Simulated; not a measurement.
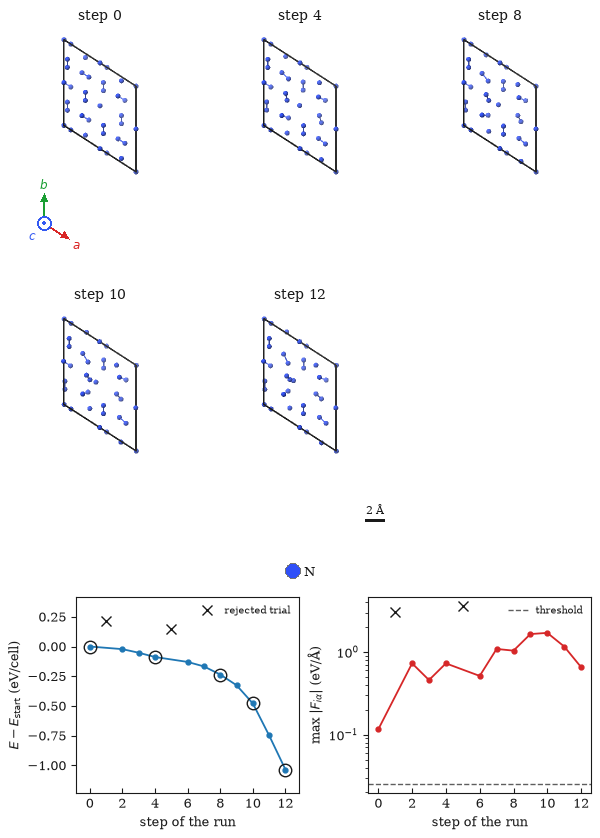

Frames of a relaxation of a defect cell of composition N (cell charge +1), marked on the history of the run. Style: ball-and-stick. Shown: the cell of the calculation (origin shifted), along the c axis.

Case: N vacancy (site f), charge +1, atoms relaxed at the host's cell.

Theory: DFT PBE+D3(BJ), scalar-relativistic, plane waves, PAW.

Input file:
```yaml
crystal:
  lattice:
    - [0.0, -8.1886406043, 5.3249595272]
    - [0.0, 8.1886406043, 5.3249595272]
    - [-8.1886406043, 0.0, -5.3249595272]
  atoms:
    - { symbol: "N", position: [0.7975642504, 0.25, 0.0475642504] }
    - { symbol: "N", position: [0.2975642504, 0.75, 0.0475642504] }
    - { symbol: "N", position: [0.5475642504, 0.5, 0.0475642504] }
    - { symbol: "N", position: [0.2975642504, 0.25, 0.5475642504] }
    - { symbol: "N", position: [0.5475642504, 0.0, 0.5475642504] }
    - { symbol: "N", position: [0.0475642504, 0.5, 0.5475642504] }
    - { symbol: "N", position: [0.7975642504, 0.75, 0.5475642504] }
    - { symbol: "N", position: [0.5, 0.2024357496, 0.2024357496] }
    - { symbol: "N", position: [0.25, 0.4524357496, 0.2024357496] }
    - { symbol: "N", position: [0.75, 0.9524357496, 0.2024357496] }
    - { symbol: "N", position: [0.0, 0.7024357496, 0.2024357496] }
    - { symbol: "N", position: [0.75, 0.4524357496, 0.7024357496] }
    - { symbol: "N", position: [0.0, 0.2024357496, 0.7024357496] }
    - { symbol: "N", position: [0.5, 0.7024357496, 0.7024357496] }
    - { symbol: "N", position: [0.25, 0.9524357496, 0.7024357496] }
    - { symbol: "N", position: [0.4524357496, 0.0, 0.4524357496] }
    - { symbol: "N", position: [0.2024357496, 0.25, 0.4524357496] }
    - { symbol: "N", position: [0.7024357496, 0.75, 0.4524357496] }
    - { symbol: "N", position: [0.9524357496, 0.5, 0.4524357496] }
    - { symbol: "N", position: [0.7024357496, 0.25, 0.9524357496] }
    - { symbol: "N", position: [0.9524357496, 0.0, 0.9524357496], spin: 2.0 }
    - { symbol: "N", position: [0.4524357496, 0.5, 0.9524357496] }
    - { symbol: "N", position: [0.2024357496, 0.75, 0.9524357496] }
    - { symbol: "N", position: [0.5, 0.2975642504, 0.2975642504] }
    - { symbol: "N", position: [0.25, 0.5475642504, 0.2975642504] }
    - { symbol: "N", position: [0.75, 0.0475642504, 0.2975642504] }
    - { symbol: "N", position: [0.0, 0.7975642504, 0.2975642504] }
    - { symbol: "N", position: [0.75, 0.5475642504, 0.7975642504] }
    - { symbol: "N", position: [0.0, 0.2975642504, 0.7975642504] }
    - { symbol: "N", position: [0.5, 0.7975642504, 0.7975642504] }
    - { symbol: "N", position: [0.25, 0.0475642504, 0.7975642504] }
  host:
    lattice:
      - [4.0943203022, 0.0, 0.0]
      - [0.0, 4.0943203022, 0.0]
      - [0.0, 0.0, 5.3249595272]
    atoms:
      - { symbol: "N", position: [0.9048714992, 0.9048714992, 0.0] }
      - { symbol: "N", position: [0.5951285008, 0.4048714992, 0.5] }
      - { symbol: "N", position: [0.0951285008, 0.0951285008, 0.0] }
      - { symbol: "N", position: [0.4048714992, 0.5951285008, 0.5] }
total_charge: 1
basis:
  ecutwfc: 420
  xc_grid: 2
kpoints:
  mp_grid: { grid: [2, 2, 2], shift: [0.5, 0.5, 0.5] }
hamiltonian:
  xc: pbe
  dispersion: d3bj
scf:
  occupations: { method: gaussian, width: 0.01 }
output:
  forces: true
  stress: false
  eigenvalues: true
  populations: true
  charged_corrections:
    defect_position: [0.04756425, 0.0, 0.04756425]
    epsilon: [[1.6577, 0.0, 0.0], [0.0, 1.6577, 0.0], [0.0, 0.0, 1.5184]]
  write_density: true
  write_potential: true
  elf: true
  volumetric_format: npy
magnetization:
  spin_polarized: true
relax:
  adjacent_minimum: "off"
  f_tol: 0.025
  max_steps: 45
```

Command:
```bash
dft run input.yaml --threads 4 --pin off --max-ram 6144MiB --backend cpu --events-out ev --progress --plain --runs-dir out
```

Describe the path.

The run was cut off at its time limit before the relaxation converged, so the last structure is only a point on the way. N21 moves most: 1.05 Å along [−1 0 −1]. The cell stays as it was. After 10 accepted moves (12 points after the start) the energy has fallen by 1.034 eV per cell of the calculation. Largest force component: 0.12 eV/Å at the start, 0.65 eV/Å at the end. The line search rejected the trial steps at points 1, 5 of the run, counted from 0. From step 0 to 4: N atoms move most (0.31 Å), energy −88.2 meV per cell of the calculation. From step 4 to 8: N atoms move most (0.34 Å), energy −0.147 eV per cell of the calculation. From step 8 to 10: N21 moves most (0.39 Å), energy −0.243 eV per cell of the calculation. From step 10 to 12: N21 moves most (0.39 Å), energy −0.556 eV per cell of the calculation.

Limits of the set-up: the cell is charged, on a uniform background, and energies carry no finite-size correction.

The PBE+D3(BJ) relaxation behind this (31 atoms in its input) was stopped at its time limit after 8.6 min of wall time on 4 threads of Arm Neoverse V2, with a peak memory of 1.9 GiB. The machine was shared, and the program was a development build.
